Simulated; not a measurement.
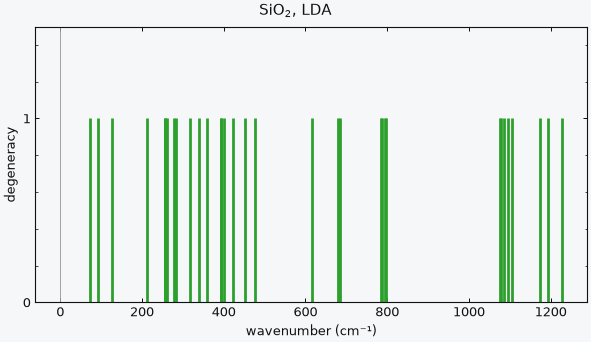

The figure shows the zone-centre optical phonon frequencies (the three acoustic modes are left out) for SiO₂, space group Ima2 (No. 46).

The given structure:
```yaml
crystal:
  lattice:
    - [-4.89162, 4.26788, 2.54508]
    - [4.89162, -4.26788, 2.54508]
    - [4.89162, 4.26788, -2.54508]
  atoms:
    - { symbol: Si, position: [0.84904, 0.40819, 0.25795] }
    - { symbol: Si, position: [0.15024, 0.59109, 0.74205] }
    - { symbol: Si, position: [0.84904, 0.09109, 0.94085] }
    - { symbol: Si, position: [0.15024, 0.90819, 0.05915] }
    - { symbol: O, position: [0.50361, 0.23245, 0.15636] }
    - { symbol: O, position: [0.07609, 0.34725, 0.84364] }
    - { symbol: O, position: [0.50361, 0.84725, 0.77116] }
    - { symbol: O, position: [0.07609, 0.73245, 0.22884] }
    - { symbol: O, position: [0.87509, 0.22705, 0.14805] }
    - { symbol: O, position: [0.07900, 0.72705, 0.85195] }
    - { symbol: O, position: [0.93855, 0.43855, 0.50000] }
    - { symbol: O, position: [0.93855, 0.93855, 0.00000] }
```

How it was computed, with an electronic-structure code: harmonic phonon frequencies at the zone centre with atoms at rest in the given cell, without the long-range term of polar modes, the three translations left out, imaginary frequencies are negative; plane waves with PAW datasets, Γ-centred k mesh. Level: LDA, no spin polarisation.

wave cutoff 420 eV; k mesh 6×6×6; occupations fixed; pressure 0 GPa; phonon method linear response.

Q: What do the frequencies say about stability?

A: No frequency is imaginary, so the structure is stable to these displacements (zone-boundary modes weren't tested here).

Q: What is the highest frequency?

A: The highest mode lies at 1228.5 cm⁻¹ (without the field of polar modes).

The LDA phonon run behind this needed 5.7 min of wall time on 4 threads of Intel Xeon 6975P-C (Granite Rapids), with a peak memory of 4 GiB. Launch command: `dft run input.yaml --threads 4 --pin off --max-ram 12288MiB --backend cpu --events-out ev --progress --plain --runs-dir out`. The host was shared with other jobs. The program was a development build.
